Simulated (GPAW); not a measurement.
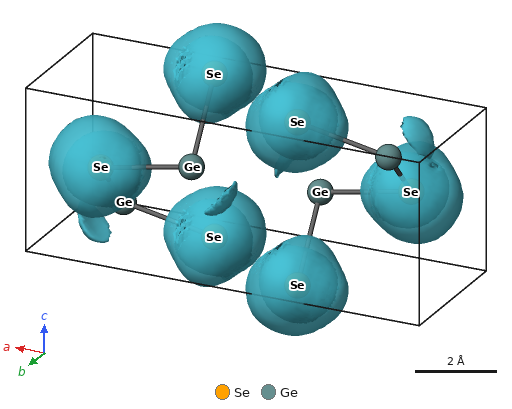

Figure 1: GeSe. Isosurface of the ELF at 0.65 (cyan), seen at an oblique angle. Core shells and regions of very low density are left out. Sticks mark near contacts.

Space group Pnma.

Theory: Kohn-Sham DFT of a periodic cell, PBEsol, PAW data sets made by gpaw-setup for the functional in GPAW.

Core electrons are frozen (PAW), and the valence fields are smoothed inside the atomic spheres.

Where are the electrons localised?

At this value the surface marks out four regions on Se in which the atom's valence shell and bonds are merged and four lobes on Ge, pointing away from the bonds (lone pairs), counted in one cell of 8 atoms. Any copies at cell faces, edges or corners count once. Profiles from the grid: Ge–Se (2.54 Å): the ELF is about 0.70 at the midpoint. Ge–Se (2.58 Å): the ELF is about 0.65 at the midpoint.

Metal or insulator at this level of theory?

It is gapped, with a Kohn–Sham gap of 0.67 eV on the k-point mesh (the band edges may lie off the mesh, which would make the gap smaller).

The GPAW run behind this (8 atoms in its input) took 2.9 min on one thread of Arm Neoverse V2. The host was shared with other jobs, which can slow a run.
